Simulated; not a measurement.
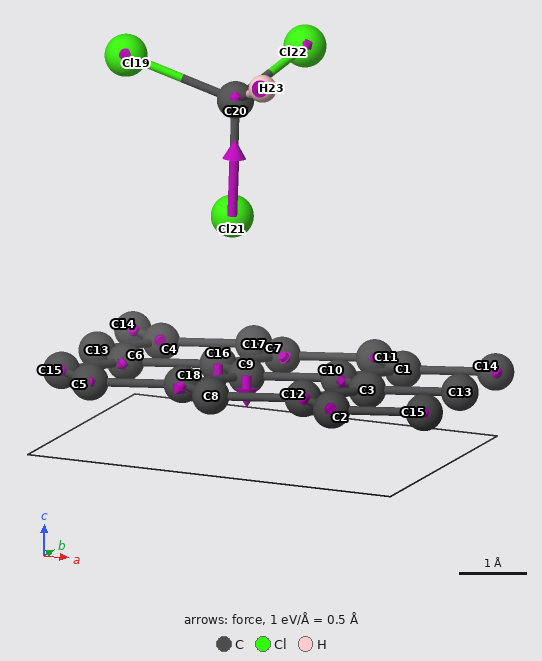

Starting geometry of a slab of composition HC19Cl3 (cut from the R-3m phase) with the computed forces as purple arrows. Style: ball-and-stick. Shown: the cell of the calculation, outlined in the plane, without the vacuum (origin shifted), slightly off an axis.

Case: 1 CHCl3 a cell, donor, over a bridge C-C site. The slab is the (0 0 1) face of C with CHCl3 on it. 1 atoms are held fixed.

Level of theory: DFT PBE+D3(BJ), scalar-relativistic, plane waves, PAW. Set-up: plane-wave cutoff 420 eV; k-point mesh 3 × 3 × 1; occupations gaussian; smearing width 0.05 eV; no spin polarisation; dipole correction; atoms relaxed in a fixed cell; force threshold 0.04 eV/Å; at most 100 steps.

> What follows when this structure is relaxed?

It isn't relaxed: the largest force vector, on Cl21, is 2.36 eV/Å. The final displacements follow the starting forces only in part (cosine between the two patterns 0.42). Over 7 geometry steps the energy falls by 0.766 eV per cell of the calculation. The largest force component goes from 2.4 to 0.019 eV/Å. The atom that moves furthest is H23 (0.92 Å along the normal (+c)). Largest moves by element: H 0.92 Å, Cl 0.88 Å, C 0.88 Å. The cell stays as it was. Among the contacts that change: C16–Cl21 2.436 → 3.313 Å, C9–Cl21 2.438 → 3.276 Å, C20–H23 1.109 → 1.091 Å, C1–C10 1.423 → 1.417 Å.

Limits of the set-up: the periodic images lie only 7.4 Å apart, so the values are limited by the cell's size.

Time and hardware: the PBE+D3(BJ) relaxation behind this (23 atoms in its input) needed 3.9 min of wall time on 2 threads of Arm Neoverse V1, with a peak memory of 1.2 GiB. Launch command: `dft run input.yaml --threads 2 --pin off --max-ram 6144MiB --backend cpu --events-out ev --progress --plain --runs-dir out`. The host was shared with other jobs. The program was a development build.
